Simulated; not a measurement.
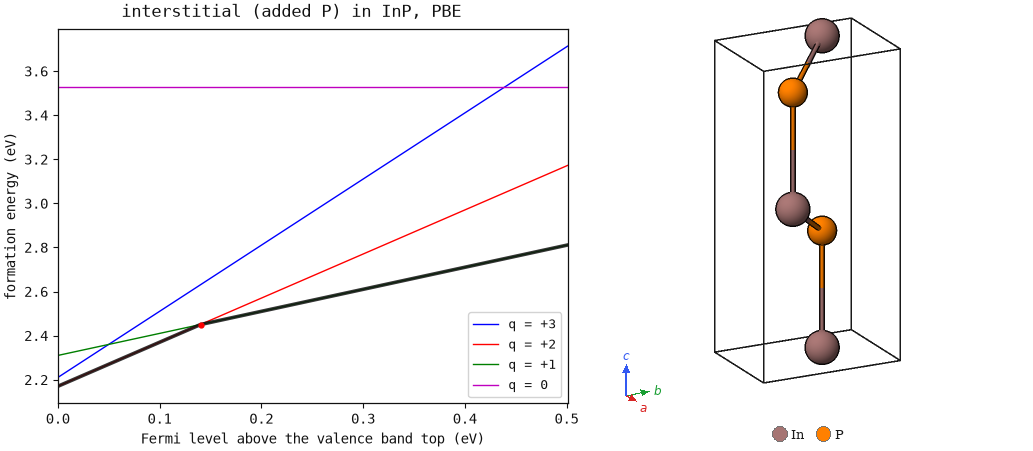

The plot gives the computed formation energy of each charge state against the Fermi level for interstitial (added P) in InP. The thick line follows the lowest charge state; the axis spans the host's computed gap. The cell is drawn beside the plot.

Cell as given: a = 4.206 Å, b = 4.206 Å, c = 6.905 Å, α = 90.00°, β = 90.00°, γ = 120.00°; 4 atoms.

Method: charge states of a point defect in a periodic supercell, each relaxed, energies over the elements' standard states with the Fermi level at the host's valence band top, point-charge and potential alignment terms added, no band filling term, levels over that top; plane waves with PAW datasets; energies extrapolated to zero smearing. Level: PBE, allowed.

host atoms in supercell 48; wave cutoff 420 eV; k mesh 2×2×2; occupations Gaussian; smearing width 0.01 eV; k shift (0.5, 0.5, 0.5) (mesh steps); start displacement 0 Å; defect kind interstitial; added element P; defect place (0, 0, 0.4286) (fraction of the host cell vector); host gap 0.501 eV; static dielectric xx yy zz (13.9, 13.9, 14.91).

> At which Fermi levels does the stable charge change?

The stable charge changes at 0.14 eV (+2/+1) above the valence band top.

> Which charge is stable in p-type, intrinsic and n-type conditions?

Of the charges run, the lowest is +2 at the valence band top, +1 at mid-gap and +1 at the conduction band bottom, 0.50 eV higher.

Keep in mind: a crossing between the sampled k points may be missed; charged cell in a neutralising background; coarse k mesh; fractional moment from partly filled bands; narrow smearing for a metal; small supercell; symmetry that the supercell leaves at the site kept.

Wall time of the runs, where recorded: PBE single point (48 atoms), 33 s on 4 threads of Arm Neoverse V1; PBE relaxation (3 runs, 49 atoms), 2.9 to 15 min each on 4 threads of Intel Xeon at 2.5 GHz (Skylake/Cascade Lake). Launch command of the longest: `dft run input.yaml --threads 4 --pin off --max-ram 10240MiB --backend cpu --events-out ev --progress --plain --runs-dir out`. Each time covers all that its run computed. The machines were shared, so the times are rough. The program was a development build.
